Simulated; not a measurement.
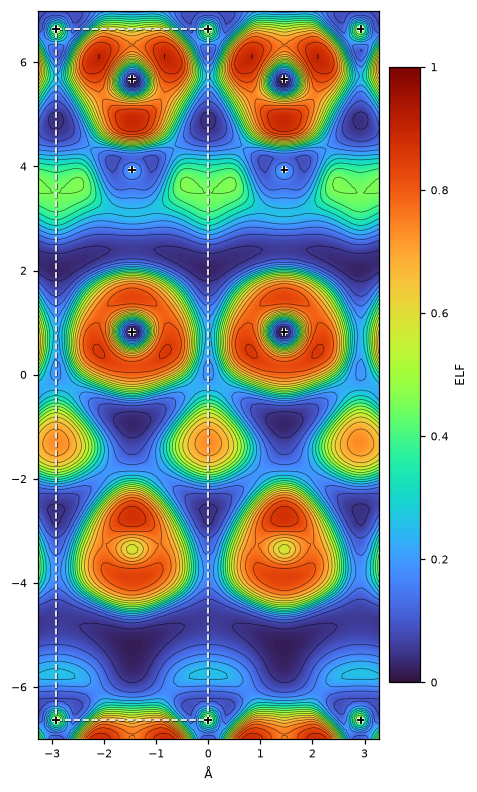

The ELF on a plane through atoms (crosses mark nuclei in the plane).

These are results of DFT, PBE, plane waves, PAW, not measurements.

Candidates:
A. Si$_{3}$N$_{4}$, a = 7.66 Å, b = 7.66 Å, c = 2.93 Å, α = 90.00°, β = 90.00°, γ = 120.00°. Space group P6₃/m; started from the measured structure prototype, which need not be the ambient phase.
B. ZnSnP$_{2}$, a = 4.02 Å, b = 8.01 Å, c = 5.64 Å, α = 90.00°, β = 90.00°, γ = 90.00°. Space group Pmn2₁; started from the II-IV-V2 ordering on zincblende lattice prototype, which need not be the ambient phase.

Q: Which candidate gave the map?

A: Candidate A: Si$_{3}$N$_{4}$ on the (110) plane of the conventional cell, which holds Si and N. Si–N (1.75 Å): the ELF peaks at about 0.90 between the atoms; a shared but strongly polarised pair.

Of two timed runs behind this (inputs of 8 to 14 atoms), the shorter took 29 s of wall time and the longer 31 s, on 2 threads of AMD EPYC 7R13 (Zen 3), plus one NVIDIA H100 GPU for one of the runs. The hosts were shared with other jobs. The program was a development build.
